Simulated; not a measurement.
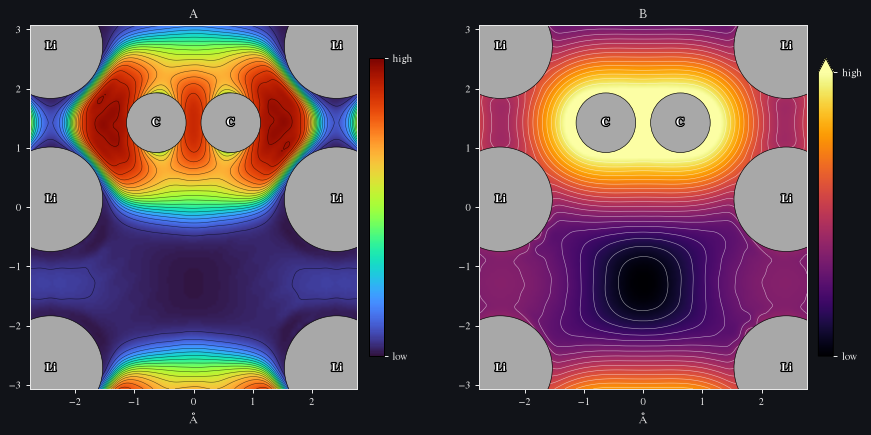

LiC: 2 fields on the (100) plane of the conventional cell, with unlabelled colour scales. Grey discs cover the atomic cores.

Space group Immm.

Theory: DFT PBE, scalar-relativistic, plane waves, PAW.

```xyz
8
Lattice="3.6520 0.0000 0.0000 0.0000 4.8312 0.0000 0.0000 0.0000 5.4344" Properties=species:S:1:pos:R:3 pbc="T T T"
Li    0.0000    2.4156    1.2923
Li    1.8260    0.0000    4.0095
Li    1.8260    0.0000    1.4249
Li    0.0000    2.4156    4.1421
C     0.0000    0.6291    0.0000
C     1.8260    3.0447    2.7172
C     0.0000    4.2021    0.0000
C     1.8260    1.7865    2.7172
```

Question: The panels show electron localisation function and valence pseudo-density in some order. Assign them.

Answer: Panel A: electron localisation function. Panel B: valence pseudo-density. From the grid: C–C (1.26 Å): the density is about 2.8 e/Å³ at the midpoint; the ELF peaks at about 0.90 between the atoms. Li–C (2.20 Å): ρ is about 0.27 e/Å³ halfway; the ELF peaks at about 0.95 in the valence shell of C, 0.7 Å from its nucleus, and is about 0.85 at the midpoint.

The PBE relaxation behind this (4 atoms in its input) took 11 s on one thread (processor not recorded). The command was `dft run input.yaml --threads 1 --pin off --max-ram 2560MiB --backend cpu --events-out ev --progress --plain --runs-dir out`. The program was a development build.
